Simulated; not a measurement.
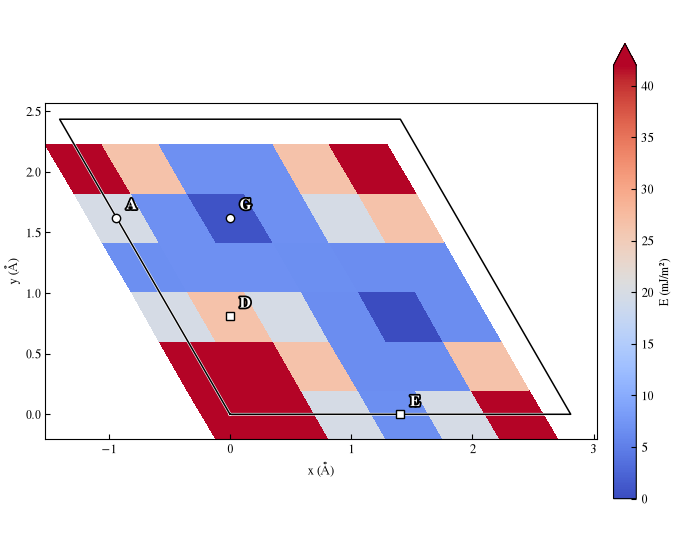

A bilayer of two NiO₂ sheets (1T type) (6 atoms in the cell). The upper layer of a bilayer is slid over the lower one; relaxed at each slide: nothing; the origin of the map has O4 above O3; the distance between the facing planes is held at 2.80 Å. Places are given modulo a cell vector. The map is drawn in real space over the plane of the slide. Grid: 6 × 6 points; 10 points were computed and 26 follow by symmetry. Energies are in mJ/m², from the lowest grid point. At a held distance the lowest stacking need not be the one that binds best once the distance relaxes. All numbers below come from DFT PBE+D3(BJ), scalar-relativistic, plane waves, PAW. Settings: cutoff 420 eV, k-mesh 12×12×1, gaussian smearing 0.05 eV, no spin polarisation.

The picture shows one coloured cell a grid point, the outline of one cell of the plane, one colour for all values above the top of the scale, lettered points.

Is A the lowest point of the computed grid?

Answer. No. A lies 19.8 mJ/m² above the lowest grid point, which is at (4/6, 2/6) of the cell vectors.

What kind of point is each of A, D, E, G: minimum, saddle, maximum or slope?

Answer. A: on a slope; D: on a slope; E: saddle point; G: minimum. (In these two coordinates alone; a stationary point may lie a little off the grid point.)

The run behind this (6 atoms in its input) took 6.3 min on one thread of AMD EPYC 7R43 (Zen 3). The command was `dft run input.yaml --threads 1 --pin off --max-ram 3072MiB --backend cpu --events-out ev --progress --plain --runs-dir out`. The host was shared, so the time is rough. The program was a development build.
